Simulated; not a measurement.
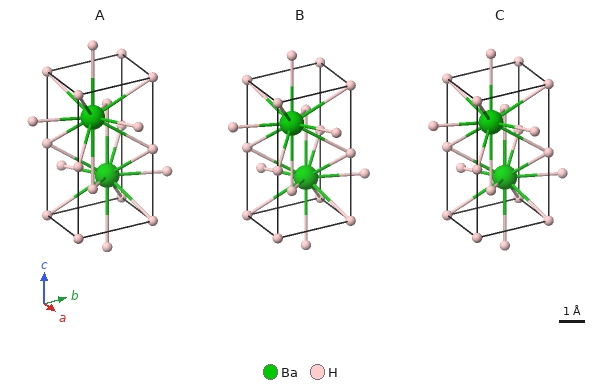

3 geometries from one relaxation of crystalline BaH2 (built on the database structure type), in shuffled order. The picture is a ball-and-stick view of the cell of the calculation, seen slightly off an axis.

Level of theory: DFT, LDA, plane waves, PAW. Set-up: plane-wave cutoff 420 eV; k-point mesh 6 × 6 × 4; occupations fermi dirac; smearing width 0.02 eV; no spin polarisation; cell and atoms relaxed; force threshold 0.005 eV/Å.

Put them in the order of the run, from the start to the converged end.

A, C, B. They are steps 0, 1, 6, at +17.5 meV per atom, +4.3 meV per atom relative to the last. No atom moves by more than 0.005 Å relative to the cell. Cell: a = b 4.437 → 4.347 Å (−2.0 %), c 6.030 → 5.682 Å (−5.8 %). Volume −9.6 %. Near-neighbour distances that change, for instance: Ba–H 3.015 → 2.841 Å, Ba–H 2.972 → 2.884 Å, Ba–H 2.562 → 2.510 Å. The space group stays P6_3/mmc (No. 194). After 4 accepted moves (6 points after the start) the energy has fallen by 17.5 meV per atom. All forces vanish by symmetry, so only the cell relaxes. The pressure goes from −3.06 to 0.00 GPa. At 2 points the geometry stayed and the basis and grid were re-selected for the new cell (energy shift of 0.5 meV per atom at most each time). Cost: 18 s on 4 threads of Intel(R) Xeon(R) Processor @ 2.50GHz (Skylake/Cascade Lake), with other jobs on the host, peak memory 0.41 GiB.
